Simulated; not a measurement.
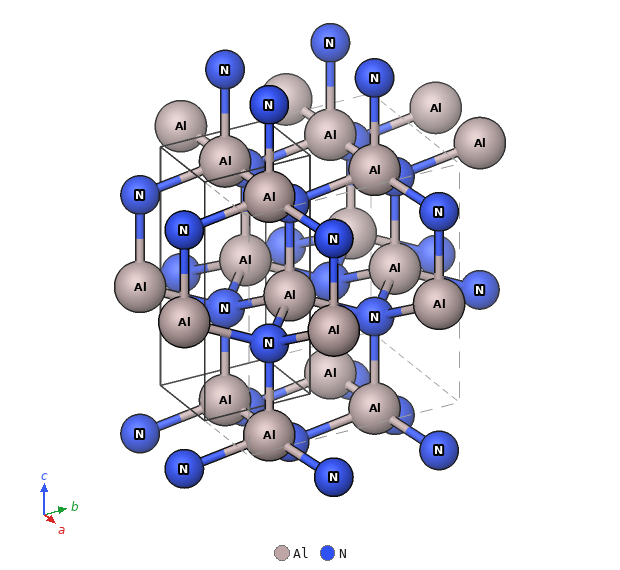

AlN (space group P6_3mc, No. 186). Coordinates: a calculation's input that goes back to an entry of the Crystallography Open Database (an earlier step may have relaxed or displaced it).

Bonds are taken as Al–N below 2.2 Å; no other contact counts. The graph is simplified in the usual way: terminal and isolated atoms are pruned, two-connected atoms become edges.

Question: What kind of net remains, and which atoms are its nodes?

Answer: A uninodal 4-connected, three-periodic net: Al and N are 4-connected nodes.

Question: Does the net have a name?

Answer: It is the lon net, known from lonsdaleite, wurtzite and tridymite.

Question: Is the net interpenetrated?

Answer: It is a single net, without interpenetration.

Question: Give the point symbol of each node (shortest cycle at each angle).

Answer: Al and N: 6⁶.

Question: Give the first six terms of the coordination sequence (nodes one, two, three … edges away).

Answer: Al and N: 4, 12, 25, 44, 67, 96.

The simplified net, drawn on the atoms' positions. Nodes are coloured by element. Edges to nodes outside the piece are drawn as stubs.

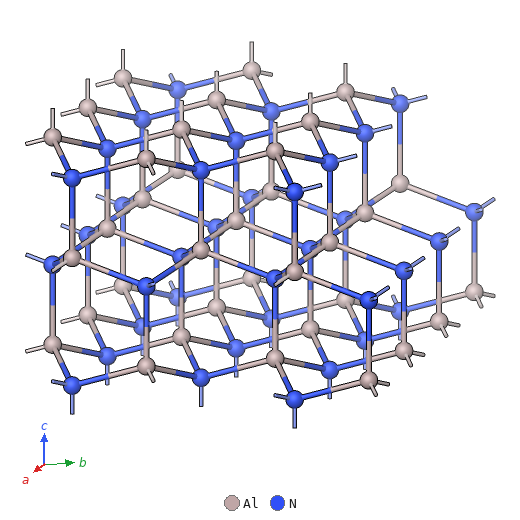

The PBE single point behind this (16 atoms in its input) needed 0.54 s on 4 threads (processor not recorded). Command: `dft run input.yaml --threads 4 --pin off --max-ram 5120MiB --backend cpu --events-out ev --progress --plain --runs-dir out`. The program was a development build.
